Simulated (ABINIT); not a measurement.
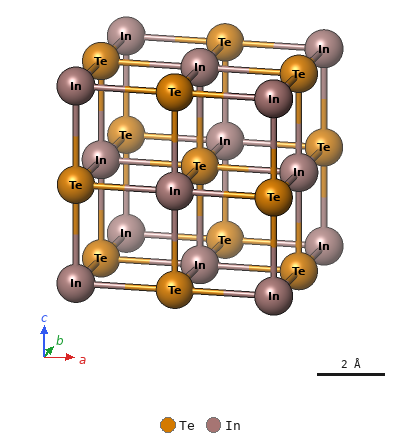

Figure 1. The starting structure (ball-and-stick view of the cell 4 times as large as that of the calculation, set on its symmetry axes, seen slightly off an axis).

## Run report: InTe, geometry relaxation (part 1 of 3)

System: InTe (2 atoms in the cell).
Method: Kohn-Sham DFT of a periodic cell, PBE, JTH PAW PBE v2.0, no spin polarisation (ABINIT 10.8.3).

The structure derives from an entry of the Crystallography Open Database.

Input
```
# Pseudopotentials
pp_dirpath "./"
pseudos "Te.GGA_PBE-JTH.xml, In.GGA_PBE-JTH.xml"

# Structure
acell 8.231227049 8.231227049 8.231227049
rprim
     0.0000000000     0.7071067812     0.7071067812
     0.7071067812     0.0000000000     0.7071067812
     0.7071067812     0.7071067812     0.0000000000
ntypat 2
znucl 52 49
natom 2
typat 1 2
xred
     0.5000000000     0.5000000000     0.5000000000
     0.0000000000     0.0000000000     0.0000000000
chkprim 0
chksymtnons 0
tolsym 1.0e-6

# Plane-wave basis
ecut 22.0
pawecutdg 44.0
pawxcdev 0

# k points
kptopt 1
ngkpt 8 8 8
nshiftk 1
shiftk 0.0 0.0 0.0

# Exchange and correlation
ixc 11

# Bands and occupations
nband 14
occopt 3
tsmear 0.05 eV

# SCF cycle
nstep 100
tolvrs 1.0e-9

# Output
iomode 3
prtwf 0
prtden 0
prteig 0
prtebands 0
enunit 2

# Relaxation
ionmov 2
ntime 60
tolmxf 5.0e-5
optcell 2
dilatmx 1.08
ecutsm 0.5
strtarget 3*-3.398931e-04 3*0.0
```

Hardware: 1 thread of Arm Neoverse V2, 24 GiB of memory available, shared host.

Command:
```bash
abinit run.abi > log 2>&1
```

Output
```
.Version 10.8.3 of ABINIT
 Symmetries : space group Fm -3 m (#225); Bravais cF (face-center cubic)
================================================================================
 Values of the parameters that define the memory need of the present run
     intxc =       0    ionmov =       2      iscf =      17    lmnmax =      18
     lnmax =       6     mgfft =      40  mpssoang =       3    mqgrid =    3001
     natom =       2  nloc_mem =       2    nspden =       1   nspinor =       1
    nsppol =       1      nsym =      48    n1xccc =       1    ntypat =       2
    occopt =       3   xclevel =       2
       mpw =        2469          nfft =       64000          nkpt =          29
 PAW method is used; the additional fine FFT grid is defined by:
   mgfftf=        54    nfftf =    157464
================================================================================
================================================================================

--------------------------------------------------------------------------------
------------- Echo of variables that govern the present computation ------------
--------------------------------------------------------------------------------
 -outvars: echo values of preprocessed input variables --------
            acell      8.2312270490E+00  8.2312270490E+00  8.2312270490E+00 Bohr
              amu      1.27600000E+02  1.14820000E+02
          chkprim           0
      chksymtnons           0
          dilatmx      1.08000000E+00
             ecut      2.20000000E+01 Hartree
           ecutsm      5.00000000E-01 Hartree
           enunit           2
           ionmov           2
              ixc          11
         kptrlatt        8    0    0      0    8    0      0    0    8
          kptrlen      6.58498164E+01
            natom           2
            nband          14
            ngfft          40      40      40
          ngfftdg          54      54      54
             nkpt          29
            nstep         100
             nsym          48
            ntime          60
           ntypat           2
           occopt           3
          optcell           2
        pawecutdg      4.40000000E+01 Hartree
         pawxcdev           0
           prtden           0
        prtebands           0
           prteig           0
            prtwf           0
            rprim      0.0000000000E+00  7.0710678120E-01  7.0710678120E-01
                       7.0710678120E-01  0.0000000000E+00  7.0710678120E-01
                       7.0710678120E-01  7.0710678120E-01  0.0000000000E+00
          spgroup         225
        strtarget     -3.39893100E-04 -3.39893100E-04 -3.39893100E-04
                       0.00000000E+00  0.00000000E+00  0.00000000E+00
           tolsym      1.00000000E-06
           tolvrs      1.00000000E-09
           tsmear      1.83746611E-03 Hartree
            typat      1  2
           useylm           1
           xangst      3.0799999980E+00  3.0799999980E+00  3.0799999980E+00
                       0.0000000000E+00  0.0000000000E+00  0.0000000000E+00
            xcart      5.8203564639E+00  5.8203564639E+00  5.8203564639E+00
                       0.0000000000E+00  0.0000000000E+00  0.0000000000E+00
             xred      5.0000000000E-01  5.0000000000E-01  5.0000000000E-01
                       0.0000000000E+00  0.0000000000E+00  0.0000000000E+00
            znucl       52.00000   49.00000

================================================================================

 chkinp: Checking input parameters for consistency.

================================================================================
== DATASET  1 ==================================================================

--- !DatasetInfo
iteration_state: {dtset: 1, }
dimensions: {natom: 2, nkpt: 29, mband: 14, nsppol: 1, nspinor: 1, nspden: 1, mpw: 2469, }
cutoff_energies: {ecut:  22.0, pawecutdg:  44.0, }
electrons: {nelect:   1.90000000E+01, charge:   0.00000000E+00, occopt:   3.00000000E+00, tsmear:   1.83746611E-03, }
meta: {optdriver: 0, ionmov: 2, optcell: 2, iscf: 17, paral_kgb: 0, }
...

 Exchange-correlation functional for the present dataset will be:
  GGA: Perdew-Burke-Ernzerhof functional - ixc=11
  J.P.Perdew, K.Burke, M.Ernzerhof, PRL 77, 3865 (1996)

 Real(R)+Recip(G) space primitive vectors, cartesian coordinates (Bohr,Bohr^-1):
 R(1)=  0.0000000  5.8203565  5.8203565  G(1)= -0.0859054  0.0859054  0.0859054
 R(2)=  5.8203565  0.0000000  5.8203565  G(2)=  0.0859054 -0.0859054  0.0859054
 R(3)=  5.8203565  5.8203565  0.0000000  G(3)=  0.0859054  0.0859054 -0.0859054
 Unit cell volume ucvol=  3.9434719E+02 bohr^3
 Angles (23,13,12)=  6.00000000E+01  6.00000000E+01  6.00000000E+01 degrees

 Coarse grid specifications (used for wave-functions):

 getcut: wavevector=  0.0000  0.0000  0.0000  ngfft=  40  40  40
         ecut(hartree)=     25.661   => boxcut(ratio)=   2.13106

 Fine grid specifications (used for densities):

 getcut: wavevector=  0.0000  0.0000  0.0000  ngfft=  54  54  54
         ecut(hartree)=     51.322   => boxcut(ratio)=   2.03499

--- Pseudopotential description ------------------------------------------------
- pspini: atom type   1  psp file is ./Te.GGA_PBE-JTH.xml
 Pseudopotential format is: paw10
 basis_size (lnmax)=  4 (lmn_size=  8), orbitals=   0   0   1   1
 Spheres core radius: rc_sph= 2.31107438
 Shapefunction is SIN type: shapef(r)=[sin(pi*r/rshp)/(pi*r/rshp)]**2
 Radius for shape functions =  2.10488624
 Compensation charge density is not taken into account in XC energy/potential

- pspini: atom type   2  psp file is ./In.GGA_PBE-JTH.xml
 Pseudopotential format is: paw10
 basis_size (lnmax)=  6 (lmn_size= 18), orbitals=   0   0   1   1   2   2
 Spheres core radius: rc_sph= 2.50644782
 Shapefunction is BESSEL type: shapef(r,l)=aa(1,l)*jl(q(1,l)*r)+aa(2,l)*jl(q(2,l)*r)
 Radius for shape functions =  1.40569481
 Compensation charge density is not taken into account in XC energy/potential

   2.58042277E+03                                ecore*ucvol(ha*bohr**3)
--------------------------------------------------------------------------------

================================================================================

=== [ionmov= 2] Broyden-Fletcher-Goldfarb-Shanno method (forces)
================================================================================

--- Iteration: ( 1/60) Internal Cycle: (1/1)
--------------------------------------------------------------------------------

---SELF-CONSISTENT-FIELD CONVERGENCE--------------------------------------------

--- !BeginCycle
iteration_state: {dtset: 1, itime: 1, icycle: 1, }
solver: {iscf: 17, nstep: 100, nline: 4, wfoptalg: 10, }
tolerances: {tolvrs: 1.00E-09, }
...

     iter   Etot(hartree)      deltaE(h)  residm     nres2
 ETOT  1  -66.321944765899    -6.632E+01 1.244E-01 1.436E+00
 ETOT  2  -66.380753532883    -5.881E-02 4.611E-02 5.771E-01
 ETOT  3  -66.380575367478     1.782E-04 5.608E-03 1.560E-01
 ETOT  4  -66.380569688086     5.679E-06 1.072E-03 2.919E-03
 ETOT  5  -66.380581892828    -1.220E-05 2.752E-04 1.149E-04
 ETOT  6  -66.380582827745    -9.349E-07 6.482E-04 2.195E-05
 ETOT  7  -66.380582842911    -1.517E-08 1.536E-04 5.333E-06
 ETOT  8  -66.380582870732    -2.782E-08 2.134E-04 1.694E-07
 ETOT  9  -66.380582871730    -9.984E-10 1.330E-04 5.747E-09
 ETOT 10  -66.380582871777    -4.727E-11 1.179E-04 6.904E-10

 At SCF step   10       nres2   =  6.90E-10 < tolvrs=  1.00E-09 =>converged.

 Cartesian components of stress tensor (hartree/bohr^3)
  sigma(1 1)= -1.01294006E-04  sigma(3 2)=  0.00000000E+00
  sigma(2 2)= -1.01294006E-04  sigma(3 1)=  0.00000000E+00
  sigma(3 3)= -1.01294006E-04  sigma(2 1)=  0.00000000E+00

--- !ResultsGS
iteration_state: {dtset: 1, itime: 1, icycle: 1, }
comment   : Summary of ground state results
lattice_vectors:
- [  0.0000000,   5.8203565,   5.8203565, ]
- [  5.8203565,   0.0000000,   5.8203565, ]
- [  5.8203565,   5.8203565,   0.0000000, ]
lattice_lengths: [   8.23123,    8.23123,    8.23123, ]
lattice_angles: [ 60.000,  60.000,  60.000, ] # degrees, (23, 13, 12)
lattice_volume:   3.9434719E+02
convergence: {deltae: -4.727E-11, res2:  6.904E-10, residm:  1.179E-04, diffor: null, }
etotal    :  -6.63805829E+01
entropy   :   0.00000000E+00
fermie    :  -4.18011038E-02
cartesian_stress_tensor: # hartree/bohr^3
- [ -1.01294006E-04,   0.00000000E+00,   0.00000000E+00, ]
- [  0.00000000E+00,  -1.01294006E-04,   0.00000000E+00, ]
- [  0.00000000E+00,   0.00000000E+00,  -1.01294006E-04, ]
pressure_GPa:   2.9802E+00
xred      :
- [  5.0000E-01,   5.0000E-01,   5.0000E-01, Te]
- [  0.0000E+00,   0.0000E+00,   0.0000E+00, In]
cartesian_forces: # hartree/bohr
- [ -0.00000000E+00,  -0.00000000E+00,  -0.00000000E+00, ]
- [ -0.00000000E+00,  -0.00000000E+00,  -0.00000000E+00, ]
force_length_stats: {min:   0.00000000E+00, max:   0.00000000E+00, mean:   0.00000000E+00, }
...

 Integrated electronic density in atomic spheres:
 ------------------------------------------------
 Atom  Sphere_radius  Integrated_density
    1        2.31107          3.14450948
    2        2.50645         11.08713817

---OUTPUT-----------------------------------------------------------------------

 Cartesian coordinates (xcart) [bohr]
  5.82035646394476E+00  5.82035646394476E+00  5.82035646394476E+00
  0.00000000000000E+00  0.00000000000000E+00  0.00000000000000E+00
 Reduced coordinates (xred)
  5.00000000000000E-01  5.00000000000000E-01  5.00000000000000E-01
  0.00000000000000E+00  0.00000000000000E+00  0.00000000000000E+00
 Cartesian forces (fcart) [Ha/bohr]; max,rms= 0.00000E+00 0.00000E+00 (free atoms)
 -0.00000000000000E+00 -0.00000000000000E+00 -0.00000000000000E+00
 -0.00000000000000E+00 -0.00000000000000E+00 -0.00000000000000E+00
 Gradient of E wrt nuclear positions in reduced coordinates (gred)
  0.00000000000000E+00  0.00000000000000E+00  0.00000000000000E+00
  0.00000000000000E+00  0.00000000000000E+00  0.00000000000000E+00
 Scale of Primitive Cell (acell) [bohr]
  8.23122704900000E+00  8.23122704900000E+00  8.23122704900000E+00
 Real space primitive translations (rprimd) [bohr]
  0.00000000000000E+00  5.82035646394476E+00  5.82035646394476E+00
  5.82035646394476E+00  0.00000000000000E+00  5.82035646394476E+00
  5.82035646394476E+00  5.82035646394476E+00  0.00000000000000E+00
 Unitary Cell Volume (ucvol) [Bohr^3]=  3.94347186173190E+02
 Angles (23,13,12)= [degrees]
  6.00000000000000E+01  6.00000000000000E+01  6.00000000000000E+01
 Lengths [Bohr]
  8.23122704915660E+00  8.23122704915660E+00  8.23122704915660E+00
 Stress tensor in cartesian coordinates (strten) [Ha/bohr^3]
 -1.01294005813116E-04  0.00000000000000E+00  0.00000000000000E+00
  0.00000000000000E+00 -1.01294005813109E-04  0.00000000000000E+00
  0.00000000000000E+00  0.00000000000000E+00 -1.01294005813102E-04
 Total energy (etotal) [Ha]= -6.63805828717772E+01

--- Iteration: ( 2/60) Internal Cycle: (1/1)
--------------------------------------------------------------------------------

---SELF-CONSISTENT-FIELD CONVERGENCE--------------------------------------------

--- !BeginCycle
iteration_state: {dtset: 1, itime: 2, icycle: 1, }
solver: {iscf: 17, nstep: 100, nline: 4, wfoptalg: 10, }
tolerances: {tolvrs: 1.00E-09, }
...

     iter   Etot(hartree)      deltaE(h)  residm     nres2
 ETOT  1  -66.390769604352    -6.639E+01 1.169E-03 4.230E+00
 ETOT  2  -66.379362224787     1.141E-02 1.778E-05 4.082E-01
 ETOT  3  -66.379539284761    -1.771E-04 5.517E-06 1.200E-01
 ETOT  4  -66.379554319105    -1.503E-05 9.029E-06 1.201E-03
 ETOT  5  -66.379557680664    -3.362E-06 3.683E-06 1.353E-04
 ETOT  6  -66.379558275986    -5.953E-07 5.813E-06 1.396E-05
 ETOT  7  -66.379558401713    -1.257E-07 1.852E-06 9.495E-07
 ETOT  8  -66.379558414085    -1.237E-08 2.959E-06 3.743E-08
 ETOT  9  -66.379558414339    -2.543E-10 1.315E-06 1.267E-09
 ETOT 10  -66.379558414339     2.416E-13 2.585E-06 4.752E-11

 At SCF step   10       nres2   =  4.75E-11 < tolvrs=  1.00E-09 =>converged.

 Cartesian components of stress tensor (hartree/bohr^3)
  sigma(1 1)= -1.42976066E-04  sigma(3 2)=  0.00000000E+00
  sigma(2 2)= -1.42976066E-04  sigma(3 1)=  0.00000000E+00
  sigma(3 3)= -1.42976066E-04  sigma(2 1)=  0.00000000E+00

--- !ResultsGS
iteration_state: {dtset: 1, itime: 2, icycle: 1, }
comment   : Summary of ground state results
lattice_vectors:
- [  0.0000000,   5.7786945,   5.7786945, ]
- [  5.7786945,   0.0000000,   5.7786945, ]
- [  5.7786945,   5.7786945,   0.0000000, ]
lattice_lengths: [   8.17231,    8.17231,    8.17231, ]
lattice_angles: [ 60.000,  60.000,  60.000, ] # degrees, (23, 13, 12)
lattice_volume:   3.8593948E+02
convergence: {deltae:  2.416E-13, res2:  4.752E-11, residm:  2.585E-06, diffor: null, }
etotal    :  -6.63795584E+01
entropy   :   0.00000000E+00
fermie    :  -3.76226145E-02
cartesian_stress_tensor: # hartree/bohr^3
- [ -1.42976066E-04,   0.00000000E+00,   0.00000000E+00, ]
- [  0.00000000E+00,  -1.42976066E-04,   0.00000000E+00, ]
- [  0.00000000E+00,   0.00000000E+00,  -1.42976066E-04, ]
pressure_GPa:   4.2065E+00
xred      :
- [  5.0000E-01,   5.0000E-01,   5.0000E-01, Te]
- [  0.0000E+00,   0.0000E+00,   0.0000E+00, In]
cartesian_forces: # hartree/bohr
- [ -0.00000000E+00,  -0.00000000E+00,  -0.00000000E+00, ]
- [ -0.00000000E+00,  -0.00000000E+00,  -0.00000000E+00, ]
force_length_stats: {min:   0.00000000E+00, max:   0.00000000E+00, mean:   0.00000000E+00, }
...

 Integrated electronic density in atomic spheres:
 ------------------------------------------------
 Atom  Sphere_radius  Integrated_density
    1        2.31107          3.13704667
    2        2.50645         11.11215209

---OUTPUT-----------------------------------------------------------------------

 Cartesian coordinates (xcart) [bohr]
  5.77869451054050E+00  5.77869451054050E+00  5.77869451054050E+00
  0.00000000000000E+00  0.00000000000000E+00  0.00000000000000E+00
 Reduced coordinates (xred)
  5.00000000000000E-01  5.00000000000000E-01  5.00000000000000E-01
  0.00000000000000E+00  0.00000000000000E+00  0.00000000000000E+00
 Cartesian forces (fcart) [Ha/bohr]; max,rms= 0.00000E+00 0.00000E+00 (free atoms)
 -0.00000000000000E+00 -0.00000000000000E+00 -0.00000000000000E+00
 -0.00000000000000E+00 -0.00000000000000E+00 -0.00000000000000E+00
 Gradient of E wrt nuclear positions in reduced coordinates (gred)
  0.00000000000000E+00  0.00000000000000E+00  0.00000000000000E+00
  0.00000000000000E+00  0.00000000000000E+00  0.00000000000000E+00
 Scale of Primitive Cell (acell) [bohr]
  8.17230814961733E+00  8.17230814961733E+00  8.17230814961733E+00
 Real space primitive translations (rprimd) [bohr]
  0.00000000000000E+00  5.77869451054050E+00  5.77869451054050E+00
  5.77869451054050E+00  0.00000000000000E+00  5.77869451054050E+00
  5.77869451054050E+00  5.77869451054050E+00  0.00000000000000E+00
 Unitary Cell Volume (ucvol) [Bohr^3]=  3.85939477216416E+02
 Angles (23,13,12)= [degrees]
  6.00000000000000E+01  6.00000000000000E+01  6.00000000000000E+01
 Lengths [Bohr]
  8.17230814961733E+00  8.17230814961733E+00  8.17230814961733E+00
 Stress tensor in cartesian coordinates (strten) [Ha/bohr^3]
 -1.42976066446497E-04  0.00000000000000E+00  0.00000000000000E+00
  0.00000000000000E+00 -1.42976066446504E-04  0.00000000000000E+00
  0.00000000000000E+00  0.00000000000000E+00 -1.42976066446497E-04
 Total energy (etotal) [Ha]= -6.63795584143392E+01

 Difference of energy with previous step (new-old):
           Absolute (Ha)= 1.02446E-03
           Relative     = 1.54332E-05

--- Iteration: ( 3/60) Internal Cycle: (1/1)
--------------------------------------------------------------------------------

---SELF-CONSISTENT-FIELD CONVERGENCE--------------------------------------------

--- !BeginCycle
iteration_state: {dtset: 1, itime: 3, icycle: 1, }
solver: {iscf: 17, nstep: 100, nline: 4, wfoptalg: 10, }
tolerances: {tolvrs: 1.00E-09, }
...

     iter   Etot(hartree)      deltaE(h)  residm     nres2
 ETOT  1  -66.554184711183    -6.655E+01 7.335E-03 7.253E+01
 ETOT  2  -66.368549374172     1.856E-01 2.077E-04 5.398E+00
 ETOT  3  -66.370829625674    -2.280E-03 8.567E-05 1.760E+00
 ETOT  4  -66.370998682399    -1.691E-04 3.840E-05 2.033E-02
 ETOT  5  -66.371037679311    -3.900E-05 1.458E-05 2.296E-03
 ETOT  6  -66.371043960728    -6.281E-06 7.834E-05 1.689E-04
 ETOT  7  -66.371044886722    -9.260E-07 1.434E-04 3.793E-05
 ETOT  8  -66.371045129899    -2.432E-07 2.152E-04 3.653E-07
 ETOT  9  -66.371045131889    -1.990E-09 5.228E-04 3.247E-08
 ETOT 10  -66.371045132014    -1.251E-10 4.100E-04 2.278E-09
 ETOT 11  -66.371045132009     4.803E-12 9.896E-04 1.179E-10

 At SCF step   11       nres2   =  1.18E-10 < tolvrs=  1.00E-09 =>converged.

 Cartesian components of stress tensor (hartree/bohr^3)
  sigma(1 1)= -3.76938179E-04  sigma(3 2)=  0.00000000E+00
  sigma(2 2)= -3.76938179E-04  sigma(3 1)=  0.00000000E+00
  sigma(3 3)= -3.76938179E-04  sigma(2 1)=  0.00000000E+00
```

The PBE cell relaxation behind this (2 atoms in its input) needed 2.2 min on one thread of Arm Neoverse V2. The machine was shared, so the time is rough.
